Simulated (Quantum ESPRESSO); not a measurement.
## Relaxation of cell and atoms, with input and output: SnSe2

SnSe2 (3 atoms in the cell), computed with Kohn-Sham DFT of a periodic cell, PBEsol with D3(BJ), GBRV 1.5 PBEsol, no spin polarisation (Quantum ESPRESSO 7.5).

The structure derives from an entry of the Crystallography Open Database.

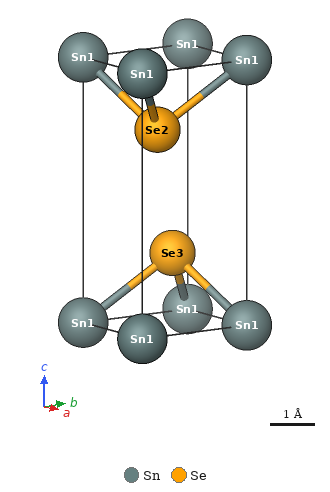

*The structure (ball-and-stick view of the cell of the calculation, seen slightly off an axis; atoms are numbered from 1 in the order of the input). An atom can appear more than once, as a periodic image.*

Near neighbours in the periodic cell (some may lie outside the picture): Sn has 6 Se at 2.68 Å; Se has 3 Sn at 2.68 Å.

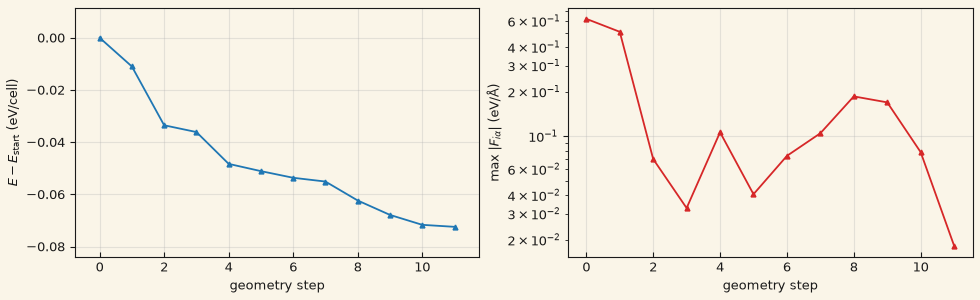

*Progress of the relaxation, step by step (steps are counted from 0).*

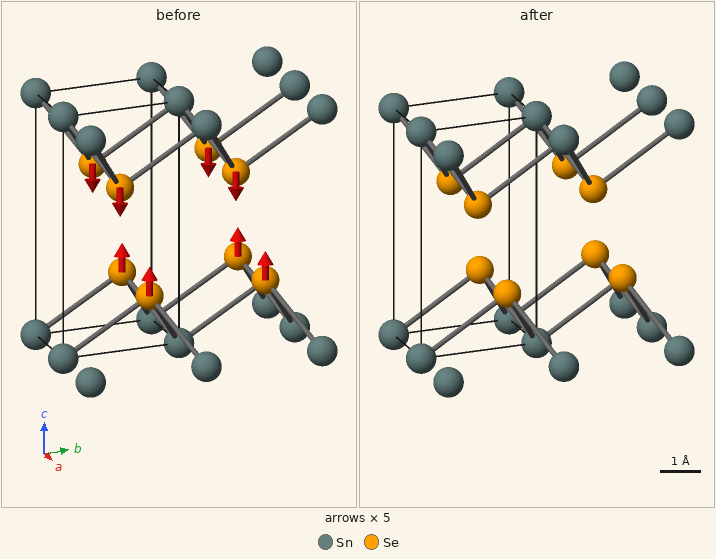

*Before (left) and after (right) the relaxation, at one scale (ball-and-stick view of the cell of the calculation, repeated 2 × 2 × 1, seen slightly off an axis). The red arrows give the displacements (without the part carried along by the change of the cell), magnified 5 times.*

The largest moves relative to the cell, 0.15 Å, are those of Se2 and Se3. Sn stays in place. The volume changes by −6.8 %, with a = b 3.811 → 3.799 Å (−0.3 %), c 6.136 → 5.756 Å (−6.2 %). Among the contacts that change: Sn1–Se2 2.679 → 2.704 Å. The space group stays P-3m1 (No. 164). The energy falls by 72.5 meV per cell of the calculation in 11 geometry steps. Largest force component: 0.62 eV/Å at the start, 0.018 eV/Å at the end. (Atoms are counted from 1 in the order of the input.)

The input and output of the run follow.

Input file
```python
import numpy as np
from ase.calculators.espresso import Espresso, EspressoProfile
import spglib
from ase import Atoms
from ase.io import read

atoms = read('SnSe2.cif')
cell, pos, num = spglib.standardize_cell((atoms.cell[:], atoms.get_scaled_positions(), atoms.numbers), to_primitive=True, symprec=1e-4)
atoms = Atoms(numbers=num, cell=cell, scaled_positions=pos, pbc=True)

input_data = {
    'control': {'calculation': 'scf', 'prefix': 'pwscf', 'outdir': './tmp', 'tprnfor': True, 'tstress': True, 'disk_io': 'low'},
    'system': {'ecutwfc': 68.0, 'ecutrho': 544.0, 'nbnd': 20, 'occupations': 'smearing', 'smearing': 'fd', 'degauss': 0.00367493, 'vdw_corr': 'grimme-d3', 'dftd3_version': 4},
    'electrons': {'conv_thr': 6e-10, 'electron_maxstep': 120, 'mixing_beta': 0.5},
}
pseudopotentials = {'Sn': 'sn_pbesol_v1.4.uspp.F.UPF', 'Se': 'se_pbesol_v1.uspp.F.UPF'}
profile = EspressoProfile(command='mpirun -n 2 pw.x -nk 2', pseudo_dir='pseudo')
dft = Espresso(profile=profile, input_data=input_data, pseudopotentials=pseudopotentials, kpts=(7, 7, 4), koffset=(0, 0, 0))
atoms.calc = dft

from ase.optimize import BFGS
from ase.filters import FrechetCellFilter
done = BFGS(FrechetCellFilter(atoms), trajectory='opt.traj').run(fmax=0.02, steps=30)
print('converged', done)
print('cell (A)', np.round(atoms.cell.cellpar(), 5))
print(f'energy {atoms.get_potential_energy():.8f} eV')
print('forces (eV/A)')
print(np.round(atoms.get_forces(), 6))
print('stress (eV/A^3, Voigt)')
print(np.round(atoms.get_stress(), 8))
print(f'Fermi level {dft.get_fermi_level():.4f} eV')
```

File SnSe2.cif
```
data_SnSe2
_cell_length_a 3.81100000
_cell_length_b 3.81100000
_cell_length_c 6.13600000
_cell_angle_alpha 90.00000000
_cell_angle_beta 90.00000000
_cell_angle_gamma 120.00000000
_space_group_name_H-M_alt 'P-3m1'
_space_group_name_Hall '-P 3 2"'
_space_group_IT_number 164
loop_
_space_group_symop_operation_xyz
'x,y,z'
'-x,-y,-z'
'-y,x-y,z'
'y,-x+y,-z'
'-x+y,-x,z'
'x-y,x,-z'
'y,x,-z'
'-y,-x,z'
'x-y,-y,-z'
'-x+y,y,z'
'-x,-x+y,-z'
'x,x-y,z'
loop_
_atom_site_label
_atom_site_type_symbol
_atom_site_symmetry_multiplicity
_atom_site_Wyckoff_symbol
_atom_site_fract_x
_atom_site_fract_y
_atom_site_fract_z
_atom_site_occupancy
Sn1 Sn 1 a 0.0000000000 0.0000000000 0.0000000000 1
Se1 Se 2 d 0.6666666667 0.3333333333 0.7510000000 1
```

Command:
```bash
OMP_NUM_THREADS=1 python run.py
```

The program's output
```
Step          Energy          fmax
BFGS:    0    -3342.487113        0.620722
BFGS:    1    -3342.498125        0.508145
BFGS:    2    -3342.520651        0.255636
BFGS:    3    -3342.523250        0.292813
BFGS:    4    -3342.535444        0.357747
BFGS:    5    -3342.538228        0.270964
BFGS:    6    -3342.540776        0.152877
BFGS:    7    -3342.542219        0.168800
BFGS:    8    -3342.549484        0.201611
BFGS:    9    -3342.555004        0.160509
BFGS:   10    -3342.558805        0.085092
BFGS:   11    -3342.559571        0.018602
converged True
cell (A) [  3.79872   3.79872   5.75589  90.       90.      120.     ]
energy -3342.55957082 eV
forces (eV/A)
[[ 0.       -0.       -0.      ]
 [ 0.       -0.       -0.018208]
 [ 0.        0.        0.018208]]
stress (eV/A^3, Voigt)
[-4.8660e-05 -4.8660e-05 -7.7584e-04 -0.0000e+00 -0.0000e+00 -0.0000e+00]
Fermi level 7.9980 eV
```

Results in brief

| quantity | value |
| --- | --- |
| outcome | converged |
| space group (tolerance 0.01 Å) | P-3m1 (164) |
| electrons treated | 26 |
| free energy | −3342.5599 eV |
| Fermi energy | 7.998 eV |
| gap on the k-point mesh | 0.29 eV |
| pressure | 0.05 GPa |
| final volume | 71.93 Å³ |
| largest force (length of the vector) at the end | 0.018 eV/Å |
| final cell | a = 3.799 Å, b = 3.799 Å, c = 5.756 Å, α = 90.00°, β = 90.00°, γ = 120.00° |
| hardware | 2 threads of AMD EPYC (Zen 3), 192 GiB of memory available, shared host |
| wall time | 11 min (CPU time 21 min) |
| peak memory | 0.58 GiB |
